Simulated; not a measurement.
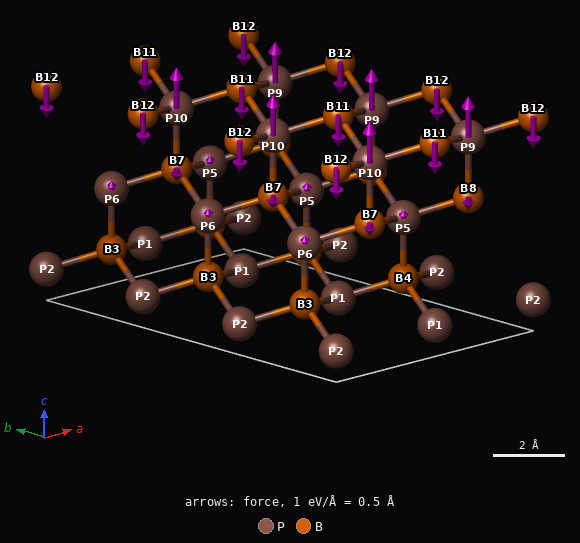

Starting geometry of a slab of composition BP (cut from the F-43m phase) with the computed forces as purple arrows. Style: ball-and-stick. Shown: the 1 × 3 repeat of the cell, outlined in the plane, without the vacuum, from a free direction.

Case: lower part held, upper part relaxed from the bulk's places. The slab is the (1 1 1) face of BP. 4 atoms are held fixed.

Theory: DFT PBEsol, scalar-relativistic, plane waves, PAW. Set-up: plane-wave cutoff 420 eV; k-point mesh 5 × 9 × 1; occupations gaussian; smearing width 0.05 eV; no spin polarisation; dipole correction; atoms relaxed in a fixed cell; force threshold 0.02 eV/Å; at most 90 steps.

> What follows when this structure is relaxed?

It isn't relaxed: the largest force vector, on P atoms, is 2.61 eV/Å. The atoms end up moving mostly along the starting forces (cosine between the two patterns 0.96). The largest moves, 0.16 Å, are those of P9 and P10. P9 goes along the normal (+c). By element the largest moves are P 0.16 Å, B 0.13 Å. The cell stays as it was. Among the contacts that change: B7–P10 1.957 → 2.110 Å, P10–B11 1.957 → 1.880 Å, B3–P6 1.957 → 2.009 Å, P5–B7 1.957 → 1.942 Å. Among the angles between lasting bonds that change: B8–P9–B11 109.5° → 101.2°, P9–B11–P10 109.5° → 116.4°, B11–P9–B12 109.5° → 116.4°. Over 4 geometry steps the energy falls by 0.628 eV per cell of the calculation. The largest force component left free by the constraints goes from 2.6 to 0.013 eV/Å. Cost: 44 s on 2 threads of Intel(R) Xeon(R) 6975P-C (Granite Rapids), with other jobs on the host, peak memory 0.74 GiB.
